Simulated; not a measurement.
# Run report: GdTi9O20 (charge −1), geometry relaxation (part 2 of 3)

Continued. System: GdTi9O20 (defect cell, 30 atoms in the cell, total charge −1). Method: DFT PBEsol, scalar-relativistic, plane waves, PAW, spin-polarised; cutoff 420 eV, 2×2×2 k-mesh, Gaussian smearing of 0.02 eV, collinear spins. The structure derives from a Materials Project entry. It belongs to a series of runs on one base structure; here: Gd_Ti, charge -1, atoms relaxed at the host's cell.

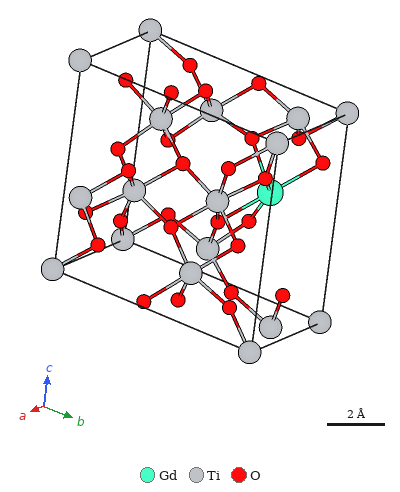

Fig. 1: The geometry at step 1 of the log (ball-and-stick view of the cell of the calculation, seen slightly off an axis).

Output, continued
```
--- Per-component energies (eV) ---
  E_band       = -1948.044058
  E_kinetic    = 6410.428703
  E_local      = -18769.065020  (includes V_loc(G=0)·N_el)
  E_nonlocal   = 1294.893918
  E_hartree    = 7348.249515
  E_xc         = -2588.695664
  E_vxc        = -3254.993182  (∫ρ·V_xc dr)
  E_paw        = -18579.533843  (= ΣΔE_a)
  E_vpaw       = -2325.856439  (= ΣTr[D̂ρ^β])
  E_aug_tail   = 0.050349  (compensation charges beyond the density's cutoff)
  E_ewald      = -17860.817836
  E_core_change = 2.621388  (= ΣΔE_core)
  E_smearing   = -0.000000  (= −TS)
  E_closure    = 0.000000  (closes the sum)
  E_deformation_potential = -18.083438  (in the stress; not in F)
  Σ components = -42741.868492   (vs F -42741.868492, Δ=0.00e0)
--- Forces (eV/Å), atoms counted from 1 ---
  atom   1  Gd    -0.00000000     0.00000000    -0.00000000
  atom   2  Ti    -0.00711030     0.00086640     0.00721321
  atom   3  Ti     0.00086640     0.00711030    -0.00721321
  atom   4  Ti    -0.00086640    -0.00711030    -0.00721321
  atom   5  Ti     0.00711030    -0.00086640     0.00721321
  atom   6  Ti     0.00326356    -0.00891130     0.00239234
  atom   7  Ti     0.00891130     0.00326356    -0.00239234
  atom   8  Ti    -0.00326356     0.00891130     0.00239234
  atom   9  Ti    -0.00891130    -0.00326356    -0.00239234
  atom  10  Ti    -0.00000000     0.00000000    -0.00000000
  atom  11  O     -0.00171880    -0.00094471    -0.00342744
  atom  12  O      0.00144182    -0.00589020    -0.00273916
  atom  13  O      0.00171880     0.00094471    -0.00342744
  atom  14  O     -0.00144182     0.00589020    -0.00273916
  atom  15  O      0.00000000    -0.00000000     0.00112404
  atom  16  O     -0.00204085     0.00482085     0.00373278
  atom  17  O     -0.00105622     0.00143999    -0.00402445
  atom  18  O      0.00105622    -0.00143999    -0.00402445
  atom  19  O      0.00000000     0.00000000    -0.00033518
  atom  20  O      0.00204085    -0.00482085     0.00373278
  atom  21  O     -0.00589020    -0.00144182     0.00273916
  atom  22  O      0.00094471    -0.00171880     0.00342744
  atom  23  O      0.00589020     0.00144182     0.00273916
  atom  24  O     -0.00094471     0.00171880     0.00342744
  atom  25  O      0.00000000    -0.00000000    -0.00112404
  atom  26  O     -0.00000000     0.00000000     0.00033518
  atom  27  O     -0.00482085    -0.00204085    -0.00373278
  atom  28  O     -0.00143999    -0.00105622     0.00402445
  atom  29  O      0.00143999     0.00105622     0.00402445
  atom  30  O      0.00482085     0.00204085    -0.00373278
  max |Σ_I F_I| component: 5.64e-18 eV/Å
--- Charged-cell corrections in eV (Makov–Payne, q = -1.000 e, ε = [61.378, 61.378, 29.302]) ---
  F (periodic)     = -42741.868492  (uncorrected; the corrections below are reported, never added to it)
  E_corr1          = +0.062102  (monopole, q²α_M/2ε̄L, of the cell on which ε is isotropic)
  F Makov-Payne    = -42741.806390  (F + E_corr1; no measured alignment; for a localised charge, not one spread in a band: unchecked)
  no potential alignment in this run, which stands beside a crystal: run the host's input off dft write-host-input, and read the two finished runs by dft place-levels (neither reads a slab, a wire or a sheet, whose cell leaves a vacuum)
--- Band table (eV; the first three rows and the last of 6) ---
  k-point 0 ↑: bands = ["-48.1009", "-47.9996", "-47.9996", "-47.9936", "-47.9929", "-47.9087", "-47.9065", "-47.9046", "-47.9043", "-33.4691", "-24.6504", "-24.6338", "-24.6332", "-24.6227", "-24.5985", "-24.5755", "-24.5719", "-24.5043", "-24.5003", "-24.4790", "-24.4724", "-24.4549", "-24.4218", "-24.4076", "-24.3663", "-24.3548", "-24.3456", "-24.3290", "-24.3095", "-24.3068", "-24.2828", "-24.2792", "-24.2571", "-24.2409", "-24.2361", "-24.2335", "-24.2248", "-12.1088", "-12.0981", "-11.9304", "-9.2792", "-9.2198", "-9.1946", "-9.0073", "-8.5334", "-8.5226", "-8.5192", "-8.4440", "-8.4298", "-8.3938", "-8.3910", "-8.3019", "-8.1965", "-8.1566", "-8.1278", "-8.0330", "-8.0137", "-7.4349", "-7.3025", "-7.2692", "3.1681", "3.1762", "3.1928", "3.2026", "3.3816", "3.5135", "3.5459", "3.5599", "3.7735", "3.8335", "3.8486", "3.9154", "3.9578", "3.9705", "4.0903", "4.0917", "4.1241", "4.1634", "4.2961", "4.3723", "4.4191", "4.4470", "4.5369", "4.7533", "4.8274", "4.9022", "5.1266", "5.1483", "5.1738", "5.3078", "5.3405", "5.5055", "5.5216", "5.6541", "5.7372", "5.8005", "6.0410", "6.0563", "6.0595", "6.1831", "6.2635", "6.2849", "6.3837", "6.3988", "6.4548", "6.5327", "6.5874", "6.7674", "6.8140", "6.8830", "6.9541", "6.9962", "7.0009", "7.1327", "7.1418", "7.1793", "7.1888", "7.3150", "7.3347", "7.4496", "7.4774", "7.6111", "7.7159", "7.8827", "7.9359", "7.9944", "8.0691", "10.9370", "10.9815", "11.0758", "11.1595", "11.3120", "11.3921", "11.4053", "11.4632", "11.4871", "11.5077", "11.5350", "11.6141", "11.6397", "11.7227", "11.7574", "11.7855", "11.8130", "11.9018", "11.9058", "11.9565", "12.0096", "12.1357", "12.1816", "12.2895", "12.5026", "12.8117", "12.9961", "13.3105", "13.6375", "13.7200"]
  k-point 1 ↑: bands = ["-48.1009", "-48.0006", "-47.9967", "-47.9956", "-47.9927", "-47.9090", "-47.9070", "-47.9051", "-47.9030", "-33.4691", "-24.6666", "-24.6443", "-24.6409", "-24.6196", "-24.5863", "-24.5689", "-24.5376", "-24.5148", "-24.4884", "-24.4768", "-24.4628", "-24.4535", "-24.4278", "-24.4103", "-24.4052", "-24.3519", "-24.3376", "-24.3259", "-24.3199", "-24.3118", "-24.2853", "-24.2740", "-24.2598", "-24.2568", "-24.2390", "-24.2180", "-24.2087", "-12.1052", "-12.1009", "-11.9292", "-9.4946", "-9.1770", "-9.0171", "-8.8378", "-8.6442", "-8.5891", "-8.5356", "-8.4933", "-8.4616", "-8.3811", "-8.3402", "-8.2629", "-8.2025", "-8.1558", "-8.1263", "-8.0510", "-7.9834", "-7.3976", "-7.3461", "-7.2777", "3.1096", "3.1167", "3.1971", "3.2688", "3.4096", "3.4761", "3.5298", "3.5644", "3.6045", "3.7537", "3.8432", "3.8688", "3.9513", "4.0979", "4.1303", "4.1714", "4.2192", "4.3671", "4.3871", "4.4617", "4.5008", "4.5634", "4.5661", "4.6701", "4.7916", "4.9790", "5.0638", "5.0943", "5.1479", "5.2095", "5.2995", "5.3840", "5.5158", "5.5388", "5.6627", "5.7097", "5.8944", "5.9727", "6.0377", "6.1217", "6.2158", "6.3031", "6.4168", "6.4365", "6.5251", "6.5867", "6.6913", "6.7263", "6.8092", "6.8591", "6.9235", "6.9836", "7.0221", "7.0634", "7.1742", "7.2404", "7.2781", "7.3515", "7.4265", "7.4657", "7.5232", "7.6255", "7.7615", "7.8371", "7.9770", "8.0172", "8.0948", "10.8731", "10.9753", "11.0614", "11.1364", "11.2145", "11.2677", "11.3085", "11.3504", "11.4116", "11.5008", "11.5679", "11.6109", "11.6525", "11.6929", "11.7417", "11.7711", "11.8326", "11.9241", "12.0428", "12.0927", "12.1070", "12.2070", "12.4322", "12.5127", "12.6055", "12.6407", "12.7184", "13.4598", "13.5978", "13.7675"]
  k-point 2 ↑: bands = ["-48.1009", "-48.0011", "-47.9963", "-47.9963", "-47.9921", "-47.9089", "-47.9055", "-47.9055", "-47.9042", "-33.4691", "-24.6491", "-24.6328", "-24.6328", "-24.6325", "-24.5799", "-24.5739", "-24.5739", "-24.5433", "-24.4832", "-24.4669", "-24.4669", "-24.4581", "-24.4109", "-24.4109", "-24.3889", "-24.3473", "-24.3357", "-24.3219", "-24.3219", "-24.3099", "-24.2739", "-24.2739", "-24.2673", "-24.2559", "-24.2281", "-24.2264", "-24.2264", "-12.1022", "-12.1022", "-11.9303", "-9.5733", "-8.9959", "-8.8997", "-8.8997", "-8.8082", "-8.7030", "-8.5968", "-8.3866", "-8.3690", "-8.3690", "-8.3151", "-8.2582", "-8.1956", "-8.1486", "-8.1312", "-8.1312", "-7.9758", "-7.3689", "-7.3689", "-7.2814", "3.1226", "3.1624", "3.1624", "3.1955", "3.5175", "3.5967", "3.5967", "3.6150", "3.8009", "3.9255", "3.9441", "3.9441", "3.9687", "4.0288", "4.0483", "4.0483", "4.2126", "4.2837", "4.2881", "4.2881", "4.3947", "4.3947", "4.4594", "4.6358", "4.7188", "4.7188", "4.7767", "5.0048", "5.2029", "5.2029", "5.2684", "5.4999", "5.6518", "5.6518", "5.6892", "5.8198", "5.8198", "5.9589", "6.1675", "6.2199", "6.2199", "6.2411", "6.4330", "6.5920", "6.6296", "6.6296", "6.6828", "6.7605", "6.7605", "6.8867", "7.0001", "7.0297", "7.0297", "7.2254", "7.2480", "7.2480", "7.2956", "7.3881", "7.4629", "7.4629", "7.4966", "7.5580", "7.7584", "7.7584", "7.9769", "8.0336", "8.0336", "10.3647", "10.8148", "11.0783", "11.0783", "11.1729", "11.2393", "11.3645", "11.3953", "11.3953", "11.5104", "11.6095", "11.6095", "11.7032", "11.7596", "11.8442", "11.8442", "11.8971", "12.1017", "12.1364", "12.1364", "12.2909", "12.3421", "12.4074", "12.4074", "12.4405", "12.5978", "12.5978", "13.1378", "13.3783", "13.7409"]
  k-point 2 ↓: bands = ["-48.1003", "-47.9975", "-47.9927", "-47.9927", "-47.9885", "-47.9052", "-47.9017", "-47.9017", "-47.9005", "-30.5114", "-24.6474", "-24.6301", "-24.6301", "-24.6279", "-24.5760", "-24.5708", "-24.5708", "-24.5401", "-24.4784", "-24.4641", "-24.4641", "-24.4547", "-24.4075", "-24.4075", "-24.3858", "-24.3443", "-24.3320", "-24.3187", "-24.3187", "-24.3065", "-24.2706", "-24.2706", "-24.2622", "-24.2522", "-24.2242", "-24.2221", "-24.2221", "-10.7869", "-10.7869", "-10.5658", "-9.5339", "-8.9774", "-8.8419", "-8.8419", "-8.7891", "-8.6902", "-8.5430", "-8.3833", "-8.3631", "-8.3631", "-8.3106", "-8.2526", "-8.1755", "-8.1375", "-8.1127", "-8.1127", "-7.9641", "-6.6704", "-6.6704", "-6.6521", "3.1377", "3.1710", "3.1710", "3.2215", "3.5361", "3.6180", "3.6180", "3.6365", "3.8293", "3.9466", "3.9650", "3.9650", "3.9832", "4.0444", "4.0630", "4.0630", "4.2611", "4.3077", "4.3077", "4.3135", "4.4713", "4.4713", "4.5056", "4.6651", "4.7409", "4.7409", "4.7936", "5.0420", "5.2419", "5.2419", "5.2938", "5.5400", "5.6944", "5.6944", "5.7190", "5.8545", "5.8545", "6.0904", "6.2217", "6.3034", "6.3272", "6.3272", "6.5351", "6.6804", "6.7373", "6.7373", "6.7814", "6.9015", "6.9015", "7.0171", "7.2461", "7.2814", "7.2814", "7.2837", "7.4315", "7.5205", "7.5205", "7.5479", "7.7267", "7.7267", "10.3712", "10.8185", "11.0569", "11.0569", "11.1685", "11.2064", "11.3757", "11.3904", "11.3904", "11.5093", "11.5879", "11.5879", "11.6895", "11.7689", "11.8034", "11.8034", "11.8363", "12.0091", "12.0091", "12.0950", "12.2332", "12.2808", "12.2862", "12.2862", "12.3831", "12.4235", "12.4544", "12.4544", "12.4807", "12.5877", "12.5877", "12.6490", "12.8549", "12.8549", "13.1473", "13.3891", "13.7489"]
--- Relaxed structure (6 steps of the walk, 6 accepted, 0 SCFs on fresh bases) ---
  F+E_penalty+E_count = -42741.86849158 eV   max|allowed force component| = 8.911e-3 eV/Å
  atoms:
    - { symbol: Gd, position: [0.4000000000000001, 0.7999999999966668, 0.6000000000033334] }
    - { symbol: Ti, position: [0.6056614277324831, 0.2116719099794952, 0.4060821113569861] }
    - { symbol: Ti, position: [0.005589798629175746, 0.9939178886430139, -0.0004206836178363149] }
    - { symbol: Ti, position: [0.7944102013708244, 0.5939895177463212, 0.18832809002050502] }
    - { symbol: Ti, position: [0.19433857226751694, 0.4004206836178363, 0.8060104822536789] }
    - { symbol: Ti, position: [0.09609753515812748, 0.43912929361037756, 0.14305594863108562] }
    - { symbol: Ti, position: [0.3039266550140415, 0.8569682415410833, 0.9608707063896226] }
    - { symbol: Ti, position: [0.7039024648418727, 0.6469584134662917, 0.5430317584589169] }
    - { symbol: Ti, position: [0.4960733449859585, 0.2569440513689144, 0.7530415865337086] }
    - { symbol: Ti, position: [0.9000000000000002, 0.049999999996666655, 0.3500000000033335] }
    - { symbol: O, position: [0.06680288954131805, 0.6149211956879366, 0.3342727487937483] }
    - { symbol: O, position: [0.3044822955151667, 0.06606825180897662, 0.16307611141543363] }
    - { symbol: O, position: [0.733197110458682, 0.8674698592457636, 0.7481183061532853] }
    - { symbol: O, position: [0.4955177044848334, 0.4585938158936004, 0.9615859563004767] }
    - { symbol: O, position: [0.9, 0.2628398111969624, 0.5628398112036291] }
    - { symbol: O, position: [0.9798530695782712, 0.1902386970489695, 0.19175539268906833] }
    - { symbol: O, position: [0.1874291380530965, 0.6048389621554457, 0.014439763106922548] }
    - { symbol: O, position: [0.6125708619469036, 0.4270106250471595, 0.6174098241090159] }
    - { symbol: O, position: [0.40000000000000013, 0.03513363192791158, 0.8351336319345783] }
    - { symbol: O, position: [0.8201469304217287, 0.8119023231041307, 0.410385627477365] }
    - { symbol: O, position: [0.10299214040020965, 0.23692388858456637, 0.9414061841063999] }
    - { symbol: O, position: [0.3193515530991451, 0.6518816938467149, 0.7850788043120638] }
    - { symbol: O, position: [0.6970078595997905, 0.43841404369952347, 0.33393174819102356] }
    - { symbol: O, position: [0.48064844690085506, 0.06572725120625181, 0.5325301407542367] }
    - { symbol: O, position: [0.9, 0.8371601887963711, 0.13716018880303765] }
    - { symbol: O, position: [0.4000000000000001, 0.564866368065422, 0.36486636807208844] }
    - { symbol: O, position: [0.6015166956334322, 0.9896143725226352, 0.20976130295103057] }
    - { symbol: O, position: [0.009600800944810263, 0.7825901758909843, 0.7951610378445546] }
    - { symbol: O, position: [0.79039919905519, 0.3855602368930774, 0.9729893749528408] }
    - { symbol: O, position: [0.19848330436656783, 0.2082446073109316, 0.5880976768958697] }
--- Löwdin populations: 30 sites ---
  site symbol       q [e]    m [muB]
     0     Gd     17.2712     6.8831
     1     Ti     10.7179     0.0039
     2     Ti     10.7179     0.0039
     3     Ti     10.7179     0.0039
     4     Ti     10.7179     0.0039
     5     Ti     10.7277     0.0053
     6     Ti     10.7277     0.0053
     7     Ti     10.7277     0.0053
     8     Ti     10.7277     0.0053
     9     Ti     10.6998     0.0005
    10      O      6.5636     0.0092
    11      O      6.6306     0.0014
    12      O      6.5636     0.0092
    13      O      6.6306     0.0014
    14      O      6.6517     0.0007
    15      O      6.6533     0.0007
    16      O      6.6322     0.0026
    17      O      6.6322     0.0026
    18      O      6.6020     0.0093
    19      O      6.6533     0.0007
    20      O      6.6306     0.0014
    21      O      6.5636     0.0092
    22      O      6.6306     0.0014
    23      O      6.5636     0.0092
    24      O      6.6517     0.0007
    25      O      6.6020     0.0093
    26      O      6.6533     0.0007
    27      O      6.6322     0.0026
    28      O      6.6322     0.0026
    29      O      6.6533     0.0007
  spilling = 0.003320 (of n_electrons = 247.000000)
--- Occupation matrices: 1 shell (Löwdin-built; ε = 2.00e-2, provisional) ---
  Gd0 f_4F: site group S4 (-4)
  Gd0 f_4F up     Tr n = 6.9774  λ = 0.994 0.994 0.996 0.997 0.998 0.998 0.999  [7× z3 0.14 E(0.57)]
  Gd0 f_4F dn     Tr n = 0.1837  λ = 0.007 0.014 0.014 0.021 0.042 0.043 0.043  [4× z(x2-y2) 0.25 A(0.50) | 3× z3 0.33 E(0.67)]
  Tr n, λ and their labels are of the run-group-symmetrised matrices; stabiliser: 4 of 8 elements of G0×{1,Θ} (closed), max defect 2.9e-15 at τ = 4.2e-3
```

Trajectory as extended XYZ (Å, eV, eV/Å), 6 frames, from step=1 to step=6
```
30
Lattice="5.6532 1.8844 -4.7792 -1.8844 5.6532 4.7792 1.8844 -5.6532 4.7792" Properties=species:S:1:pos:R:3:forces:R:3 step=1 energy=-42741.80613
Gd    1.8844    1.8844    4.7792    0.0000   0.0000   0.0000
Ti    3.7908    0.0370    0.0491   -0.2087   0.0067   0.5014
Ti   -1.8474    5.6311    4.7301    0.0067   0.2087  -0.5014
Ti    3.7318    3.7908   -0.0491   -0.0067  -0.2087  -0.5014
Ti    1.8624   -1.9213    4.8282    0.2087  -0.0067   0.5014
Ti   -0.0307    1.8383    2.3219    0.1601   0.4998   0.1051
Ti    1.9305   -0.0307    7.2364   -0.4998   0.1601  -0.1051
Ti    3.7995    1.9305    2.3219   -0.1601  -0.4998   0.1051
Ti    3.7227   -1.8537    2.4573    0.4998  -0.1601  -0.1051
Ti    5.6532    0.0000   -2.3896    0.0000   0.0000   0.0000
O    -0.1521    1.6466    4.2185   -0.1848   0.0387   0.0259
O     1.8954    0.0534   -0.3697    0.0072  -0.0731   0.0427
O     3.9209    2.1222    4.2185    0.1848  -0.0387   0.0259
O     3.7578   -1.9378    4.4095   -0.0072   0.0731   0.0427
O     5.6532    0.0000   -0.3428    0.0000   0.0000  -0.1449
O     5.5278    1.8350   -2.8638   -0.0107  -0.2268   0.0181
O    -0.0749    3.6950    2.0877    0.1603  -0.0933  -0.2540
O     3.8436    0.0738    2.0877   -0.1603   0.0933  -0.2540
O     3.7688   -3.7688    2.2346    0.0000   0.0000   0.1149
O     3.8942    3.8182    1.9154    0.0107   0.2268   0.0181
O     1.9378   -3.7798    5.1489   -0.0731  -0.0072  -0.0427
O     2.1222   -0.1521    5.3398   -0.0387  -0.1848  -0.0259
O     3.7154    1.8954    0.3697    0.0731   0.0072  -0.0427
O     3.5310   -1.7323    0.5607    0.0387   0.1848  -0.0259
O     3.7688    5.6532    0.3428    0.0000   0.0000   0.1449
O     1.8844    1.8844    2.5445    0.0000   0.0000  -0.1149
O     1.9338    5.5278    2.8638    0.2268  -0.0107  -0.0181
O     0.0738   -0.0749    7.4706    0.0933   0.1603   0.2540
O     5.5794   -1.8095    2.6915   -0.0933  -0.1603   0.2540
O     1.8350   -1.7590    2.8638   -0.2268   0.0107  -0.0181
```

The PBEsol relaxation behind this (30 atoms in its input) took 58 s on 8 threads of Arm Neoverse V1, with a peak memory of 1.8 GiB. Command: `dft run input.yaml --threads 8 --pin off --max-ram 16384MiB --backend cpu --events-out ev --progress --plain --runs-dir out`. The machine was shared, so the time is rough. The program was a development build.
